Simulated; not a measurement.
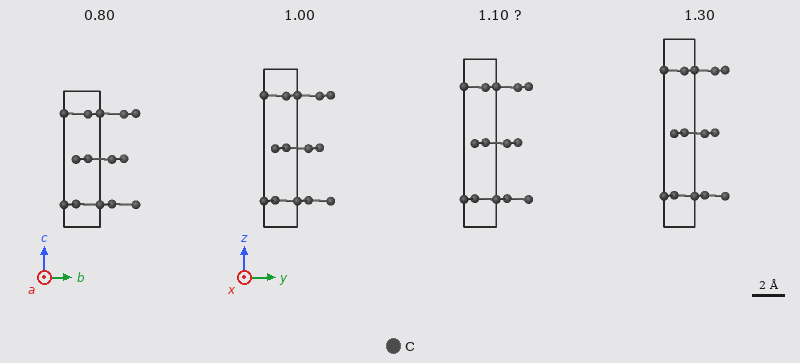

Solid C (R-3m): the ratio of the cell's length along z to its lengths across, counted as 1 for the reference, is changed at fixed volume (a c/a path), with the atoms kept at their fractional coordinates. x, y and z are the Cartesian axes of the input. A ball-and-stick model of the conventional cell (3 times the calculation's cell), repeated 2 × 2 × 1 with one cell outlined, seen along the a axis. Lengths and directions refer to the drawn axes.

Theory: DFT LDA, scalar-relativistic, plane waves, PAW. Settings: plane-wave cutoff 420 eV; k-point mesh 12 × 12 × 12; occupations gaussian; smearing width 0.05 eV; no spin polarisation. Energies (free energies at the smearing named) are counted from the cell as listed in its source, which wasn't relaxed.

| axial ratio over its reference value | E − E(ref) (meV/atom) |
| --- | --- |
| 0.80 | 409 |
| 0.85 | 229 |
| 0.92 | 69 |
| 0.96 | 20 |
| 1.00 | 0 |
| 1.05 | 11 |
| 1.10 | ? |
| 1.20 | 253 |
| 1.30 | 564 |

> Fill in the missing row.

A straight line between the two neighbours gives 92 meV/atom. A cubic through the four nearest rows (1.00, 1.05, 1.20, 1.30) gives, with Lagrange weights, (−0.3333)(0) + (1.0667)(11) + (0.3333)(253) + (−0.0667)(564) = 58 meV/atom. The calculation gives 59 meV/atom, so the cubic is 1 meV/atom too low and the straight line 33 meV/atom too high, as the curve bends upwards here.

The whole profile:

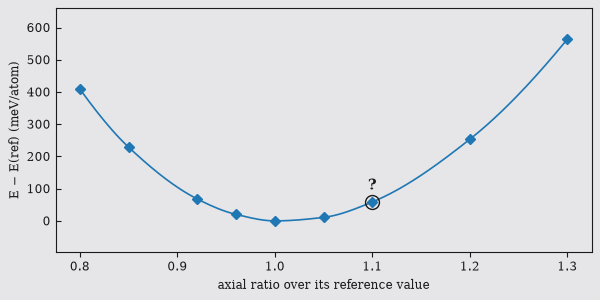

Limits of the set-up: without a dispersion correction the spacing of layers or molecules that only dispersion holds together is unreliable.

Timing: 9 of the runs behind this (LDA single point; inputs of 2 atoms) took 1.8 to 3.2 s of wall time each (median 2 s), on one thread of Intel Xeon at 2.7 GHz. Launch command: `dft run input.yaml --threads 1 --pin off --max-ram 2560MiB --backend cpu --events-out ev --progress --plain --runs-dir out`. The hosts were shared with other jobs. The program was a development build.
